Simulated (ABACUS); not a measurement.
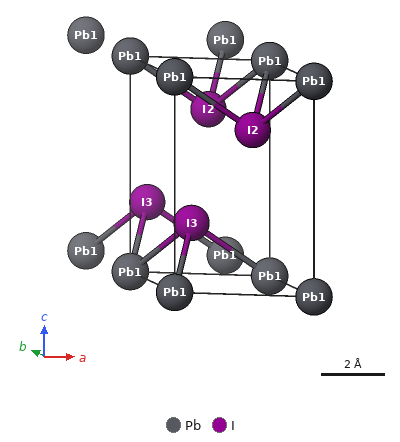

Fig. 1: The structure as given in the input (ball-and-stick view of the cell of the calculation, repeated 1 × 2 × 1, seen slightly off an axis; atoms are numbered from 1 in the order of the input). An atom can appear more than once, as a periodic image. Near neighbours in the periodic cell (some may lie outside the picture): Pb has 6 I at 3.21 Å; I has 3 Pb at 3.21 Å.

# Band-structure run, with input and output: PbI$_{2}$ (part 1 of 2)

System: PbI$_{2}$ (P-3m1, 3 atoms in the cell).
Method: Kohn-Sham DFT of a periodic cell, PBEsol, PseudoDojo NC SR 0.4 PBEsol stringent, no spin polarisation (ABACUS 3.10.1).

The structure derives from an entry of the Crystallography Open Database. It belongs to a series of runs on one base structure; here: bands on the converged density.

**Input**
```
INPUT_PARAMETERS
suffix              PbI2
calculation         nscf
basis_type          pw
pseudo_dir          ./
symmetry            -1
dft_functional      pbesol
ecutwfc             89.0
pseudo_rcut         7
nspin               1
nbands              40
ks_solver           dav
smearing_method     fd
smearing_sigma      0.00367493
scf_thr             1e-08
scf_nmax            100
mixing_type         broyden
mixing_beta         0.7
init_chg            file
pw_diag_thr         1e-07
out_band            1
kpar                4
```

**File STRU**
```
ATOMIC_SPECIES
Pb 207.2000 Pb.upf
I 126.9045 I.upf

LATTICE_CONSTANT
1.8897261246

LATTICE_VECTORS
4.5550000000 0.0000000000 0.0000000000
-2.2775000000 3.9447457142 0.0000000000
0.0000000000 0.0000000000 6.9770000000

ATOMIC_POSITIONS
Direct

Pb
0.0
1
0.0000000000 0.0000000000 0.0000000000 1 1 1

I
0.0
2
0.6666666667 0.3333333333 0.7350000000 1 1 1
0.3333333333 0.6666666667 0.2650000000 1 1 1
```

**File KPT**
```
K_POINTS
12
Line
0.00000000 0.00000000 0.00000000 10 // G
0.50000000 0.00000000 0.00000000 10 // M
0.33333333 0.33333333 0.00000000 10 // K
0.00000000 0.00000000 0.00000000 10 // G
0.00000000 0.00000000 0.50000000 10 // A
0.50000000 0.00000000 0.50000000 10 // L
0.33333333 0.33333333 0.50000000 10 // H
0.00000000 0.00000000 0.50000000 1 // A
0.50000000 0.00000000 0.50000000 10 // L
0.50000000 0.00000000 0.00000000 1 // M
0.33333333 0.33333333 0.00000000 10 // K
0.33333333 0.33333333 0.50000000 1 // H
```

Run as:
```bash
OMP_NUM_THREADS=1 mpirun -np 4 abacus > log
```

**What the program printed**
```
ABACUS v3.10.1

               Atomic-orbital Based Ab-initio Computation at UStc

 ------------------------------------------------------------------------------------

 READING GENERAL INFORMATION
                           global_out_dir = OUT.PbI2/
                           global_in_card = INPUT
                               pseudo_dir = ./
                              orbital_dir =
                                    DSIZE = 4
                                    GSIZE = 1

 READING UNITCELL INFORMATION
                                    ntype = 2
                  lattice constant (Bohr) = 1.88973
              lattice constant (Angstrom) = 1

 READING ATOM TYPE 1
                               atom label = Pb
                      L=0, number of zeta = 1
                      L=1, number of zeta = 1
                      L=2, number of zeta = 1
             number of atom for this type = 1

 READING ATOM TYPE 2
                               atom label = I
                      L=0, number of zeta = 1
                      L=1, number of zeta = 1
                      L=2, number of zeta = 1
             number of atom for this type = 2

                        TOTAL ATOM NUMBER = 3
DIRECT COORDINATES
    atom                   x                   y                   z     mag                  vx                  vy                  vz
taud_Pb1            0.0000000000        0.0000000000        0.0000000000  0.0000        0.0000000000        0.0000000000        0.0000000000
taud_I1            0.6666666667        0.3333333333        0.7350000000  0.0000        0.0000000000        0.0000000000        0.0000000000
taud_I2            0.3333333333        0.6666666667        0.2650000000  0.0000        0.0000000000        0.0000000000        0.0000000000

                          Volume (Bohr^3) = 846.005
                             Volume (A^3) = 125.365

 Lattice vectors: (Cartesian coordinate: in unit of a_0)
               +4.555                  +0                  +0
              -2.2775            +3.94475                  +0
                   +0                  +0              +6.977
 Reciprocal vectors: (Cartesian coordinate: in unit of 2 pi/a_0)
            +0.219539           +0.126751                  -0
                   -0           +0.253502                  -0
                   +0                  -0           +0.143328
 The esolver type has been set to : ksdft_pw

                PAO radial cut off (Bohr) = 7

 Read in pseudopotential file is Pb.upf
                     pseudopotential type = NC
          exchange-correlation functional = PBESOL
                 nonlocal core correction = 1
                        valence electrons = 22
                                     lmax = 2
                           number of zeta = 5
                     number of projectors = 6
                           L of projector = 0
                           L of projector = 0
                           L of projector = 1
                           L of projector = 1
                           L of projector = 2
                           L of projector = 2
                PAO radial cut off (Bohr) = 7

 Read in pseudopotential file is I.upf
                     pseudopotential type = NC
          exchange-correlation functional = PBESOL
                 nonlocal core correction = 1
                        valence electrons = 17
                                     lmax = 2
                           number of zeta = 3
                     number of projectors = 6
                           L of projector = 0
                           L of projector = 0
                           L of projector = 1
                           L of projector = 1
                           L of projector = 2
                           L of projector = 2
     initial pseudo atomic orbital number = 31

 SETUP THE ELECTRONS NUMBER
            electron number of element Pb = 22
      total electron number of element Pb = 22
             electron number of element I = 17
       total electron number of element I = 34
            AUTOSET number of electrons:  = 56
                           occupied bands = 28
                                   NBANDS = 40
                                   NLOCAL = 27

%%%%%%%%%%%%%%%%%%%%%%%%%%%%%%%%%%%%%%%%%%%%%%%%%%%%%%%%%%%%%%%%%%%%%%%%%%%%%%%%%%%%%%%%%%%%%%%%%%%%%%%%%%
 Warning: the number of valence electrons in pseudopotential > 4 for Pb: [Xe] 4f14 5d10 6s2 6p2
 Warning: the number of valence electrons in pseudopotential > 7 for I: [Kr] 4d10 5s2 5p5
 Pseudopotentials with additional electrons can yield (more) accurate outcomes, but may be less efficient.
 If you're confident that your chosen pseudopotential is appropriate, you can safely ignore this warning.
%%%%%%%%%%%%%%%%%%%%%%%%%%%%%%%%%%%%%%%%%%%%%%%%%%%%%%%%%%%%%%%%%%%%%%%%%%%%%%%%%%%%%%%%%%%%%%%%%%%%%%%%%%

 SETUP THE PLANE WAVE BASIS
 energy cutoff for charge/potential (unit:Ry) = 356
            fft grid for charge/potential = [ 54, 54, 80 ]
                        fft grid division = [ 1, 1, 1 ]
        big fft grid for charge/potential = [ 54, 54, 80 ]
                                     nbxx = 233280
                                     nrxx = 233280

 SETUP PLANE WAVES FOR CHARGE/POTENTIAL
                    number of plane waves = 95971
                         number of sticks = 1813

 PARALLEL PW FOR CHARGE/POTENTIAL
     PROC   COLUMNS(POT)             PW
        1           1813          95971
 --------------- sum -------------------
        1           1813          95971
                            number of |g| = 4152
                                  max |g| = 32.1983
                                  min |g| = 0

----------- Double Check Mixing Parameters Begin ------------
mixing_type: broyden
mixing_beta: 0.7
mixing_gg0: 1
mixing_gg0_min: 0.1
mixing_ndim: 8
----------- Double Check Mixing Parameters End ------------

 SETUP K-POINTS
                                    nspin = 1
                                   nkstot = 93
K-POINTS DIRECT COORDINATES
 KPOINTS    DIRECT_X    DIRECT_Y    DIRECT_Z  WEIGHT
       1  0.00000000  0.00000000  0.00000000  1.0000
       2  0.05000000  0.00000000  0.00000000  1.0000
       3  0.10000000  0.00000000  0.00000000  1.0000
       4  0.15000000  0.00000000  0.00000000  1.0000
       5  0.20000000  0.00000000  0.00000000  1.0000
       6  0.25000000  0.00000000  0.00000000  1.0000
       7  0.30000000  0.00000000  0.00000000  1.0000
       8  0.35000000  0.00000000  0.00000000  1.0000
       9  0.40000000  0.00000000  0.00000000  1.0000
      10  0.45000000  0.00000000  0.00000000  1.0000
      11  0.50000000  0.00000000  0.00000000  1.0000
      12  0.48333333  0.03333333  0.00000000  1.0000
      13  0.46666667  0.06666667  0.00000000  1.0000
      14  0.45000000  0.10000000  0.00000000  1.0000
      15  0.43333333  0.13333333  0.00000000  1.0000
      16  0.41666666  0.16666666  0.00000000  1.0000
      17  0.40000000  0.20000000  0.00000000  1.0000
      18  0.38333333  0.23333333  0.00000000  1.0000
      19  0.36666666  0.26666666  0.00000000  1.0000
      20  0.35000000  0.30000000  0.00000000  1.0000
      21  0.33333333  0.33333333  0.00000000  1.0000
      22  0.30000000  0.30000000  0.00000000  1.0000
      23  0.26666666  0.26666666  0.00000000  1.0000
      24  0.23333333  0.23333333  0.00000000  1.0000
      25  0.20000000  0.20000000  0.00000000  1.0000
      26  0.16666666  0.16666666  0.00000000  1.0000
      27  0.13333333  0.13333333  0.00000000  1.0000
      28  0.10000000  0.10000000  0.00000000  1.0000
      29  0.06666667  0.06666667  0.00000000  1.0000
      30  0.03333333  0.03333333  0.00000000  1.0000
[... 63 further k points ...]

           k-point number in this process = 24
       minimum distributed K point number = 23

[... K-POINTS CARTESIAN COORDINATES: 24 rows ...]

[... K-POINTS DIRECT COORDINATES: 24 rows ...]

 SETUP PLANE WAVES FOR WAVE FUNCTIONS
     energy cutoff for wavefunc (unit:Ry) = 89
              fft grid for wave functions = [ 54, 54, 80 ]
                    number of plane waves = 13967
                         number of sticks = 499

 PARALLEL PW FOR WAVE FUNCTIONS
     PROC   COLUMNS(POT)             PW
        1            499          13967
 --------------- sum -------------------
        1            499          13967

 SETUP NONLOCAL PSEUDOPOTENTIALS IN PLANE WAVE BASIS
 Pb non-local projectors:
 projector 1 L=0
 projector 2 L=0
 projector 3 L=1
 projector 4 L=1
 projector 5 L=2
 projector 6 L=2
 I non-local projectors:
 projector 1 L=0
 projector 2 L=0
 projector 3 L=1
 projector 4 L=1
 projector 5 L=2
 projector 6 L=2
      TOTAL NUMBER OF NONLOCAL PROJECTORS = 54

 Init Non-Local PseudoPotential table :
 Init Non-Local-Pseudopotential done.

                                     npwx = 12033

 Make real space PAO into reciprocal space.
       max mesh points in Pseudopotential = 701
     dq(describe PAO in reciprocal space) = 0.01
                                    max q = 1136

 number of pseudo atomic orbitals for Pb is 5
WARNING: norm of atomic wavefunction # 4 of atomic type Pb is 0.999895, renormalized
WARNING: norm of atomic wavefunction # 5 of atomic type Pb is 0.990854, renormalized

 number of pseudo atomic orbitals for I is 3
WARNING: norm of atomic wavefunction # 2 of atomic type I is 0.999992, renormalized
WARNING: norm of atomic wavefunction # 3 of atomic type I is 0.999442, renormalized

 -------------------------------------------
 NONSELF-CONSISTENT
 -------------------------------------------
                                 init_chg = file
 try to read charge from file
 Read in the charge density: OUT.PbI2//PbI2-CHARGE-DENSITY.restart

 PW ALGORITHM --------------- ION=   1  ELEC=   1--------------------------------

 k(1/93) Iter steps (avg)=12 threshold=1e-07
 k(2/93) Iter steps (avg)=11 threshold=1e-07
 k(3/93) Iter steps (avg)=11 threshold=1e-07
 k(4/93) Iter steps (avg)=11 threshold=1e-07
 k(5/93) Iter steps (avg)=18 threshold=1e-07
 k(6/93) Iter steps (avg)=15 threshold=1e-07
 k(7/93) Iter steps (avg)=16 threshold=1e-07
 k(8/93) Iter steps (avg)=31 threshold=1e-07
 k(9/93) Iter steps (avg)=32 threshold=1e-07
 k(10/93) Iter steps (avg)=21 threshold=1e-07
 k(11/93) Iter steps (avg)=26 threshold=1e-07
 k(12/93) Iter steps (avg)=18 threshold=1e-07
 k(13/93) Iter steps (avg)=32 threshold=1e-07
 k(14/93) Iter steps (avg)=14 threshold=1e-07
 k(15/93) Iter steps (avg)=15 threshold=1e-07
 k(16/93) Iter steps (avg)=11 threshold=1e-07
 k(17/93) Iter steps (avg)=14 threshold=1e-07
 k(18/93) Iter steps (avg)=13 threshold=1e-07
 k(19/93) Iter steps (avg)=14 threshold=1e-07
 k(20/93) Iter steps (avg)=17 threshold=1e-07
 k(21/93) Iter steps (avg)=14 threshold=1e-07
 k(22/93) Iter steps (avg)=16 threshold=1e-07
 k(23/93) Iter steps (avg)=17 threshold=1e-07
 k(24/93) Iter steps (avg)=15 threshold=1e-07
[... levels at 24 k points of this process ...]

 Density error is 0.00000000000
                          Error Threshold = 1.00000000000e-07
----------------------------------------------------------
     Energy           Rydberg                 eV
```
